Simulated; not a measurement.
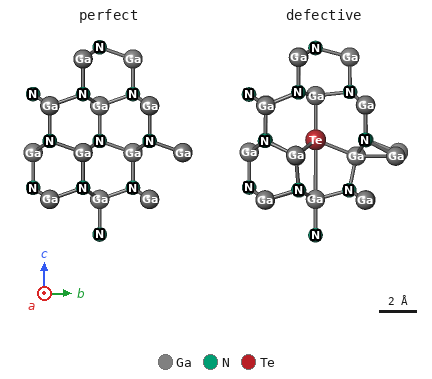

Left: perfect GaN. Right: the same region with one point defect, after relaxing the atoms in a supercell of 48 sites. Style: ball-and-stick. Shown: the atoms within 5.2 Å of one point, in a slice 5.0 Å thick across the line of sight, along the a axis.

These are results of DFT, PBE, plane-wave PAW, default files, scalar-relativistic, not measurements. Settings: plane-wave cutoff 420 eV; k-point mesh 4 × 3 × 2; occupations fermi dirac; smearing width 0.01 eV; collinear spin. The axes drawn are those of the host's conventional cell.

Which defect is it?

A nitrogen atom is replaced by tellurium.

The charge state of the cell is 0.

How does the lattice respond?

In the host the N atom has 4 Ga at 1.94 to 1.95 Å; the Te atom ends with 4 Ga at 2.41 to 2.44 Å. Of the host's atoms, a gallium atom moves furthest from its site, by 0.56 Å. The Te atom itself moves about 0.07 Å from where it was put, the exact value depending on how a shift of the host is counted. The cell ends without a net magnetic moment. Relaxing the atoms from the host's sites lowers the energy by 13.47 eV.

Limits of the set-up: the periodic images lie only 6.4 Å apart, so the values are limited by the cell's size.

Time and hardware: the run behind this (48 atoms in its input) took 24 min on 4 threads of Arm Neoverse V2, with a peak memory of 5.6 GiB. The command was `dft run input.yaml --threads 4 --pin off --max-ram 10240MiB --backend cpu --events-out ev --progress --plain --runs-dir out`. The machine was shared, and the program was a development build.
